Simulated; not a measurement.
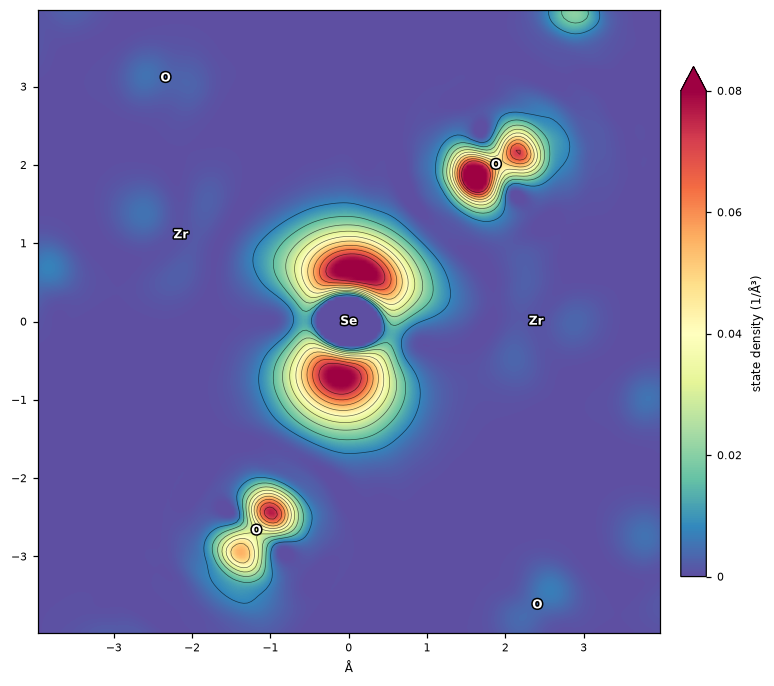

Figure. Se on an oxygen site in ZrO2 (48-site supercell, relaxed). Density of the Kohn–Sham states between −1.73 and −1.47 eV from the Fermi level (set midway between the highest filled and lowest empty level), scaled to one electron: a map on a plane through the defect site (centre) and two of its neighbours; periodic copies of the defect may show near the edges.

Host space group Pnma; k mesh 2×2×1, Gaussian smearing of 0.05 eV; spin-polarised. The Se atom has relaxed 0.4 Å away from where it was put; distances are from its end position. The host cell comes from a database of computed structures, not from a measurement. Periodic copies of the defect are only 6.9 Å apart, so its states may overlap. The defect started at one place with small seeded moments; other sites and spin states weren't tried.

Level of theory: DFT PBE, scalar-relativistic, plane waves, PAW.

In a PAW calculation such maps are meaningful between the atoms, not at the nuclei.

> Is this a localised defect state, and where does it sit?

The summed density of these states is localised: about 80 % of it stands above the even share that like atoms far from the site hold, and about 85 % lies on the 13 atoms within 3.0 Å of the site, out of 48. The largest shares are on the Se atom at the site (40 %) and two O atoms 2.8 Å from the site (15 % together).
- Shares are sums over atomic cells sized by the Bader volumes.
- Projected on a minimal set of atomic orbitals, a measure other than the cells, its character is O 2p (45 %), Se 4p (40 %) and Zr 4d (10 %).
- The window holds 4 spin-orbitals, filled.
- The perfect supercell's gap on this k mesh is 4.2 eV (semilocal functionals narrow gaps, and a coarse mesh can miss the band edges).

Cost: 4 timed runs behind this (inputs of 48 atoms) needed 9.1 s to 3.1 min of wall time each, on 4 threads of Arm Neoverse V2. Launch command: `dft run input.yaml --threads 4 --pin off --max-ram 10240MiB --backend cpu --events-out ev --progress --plain --runs-dir out`. The machines were shared, so the times are rough. The program was a development build.
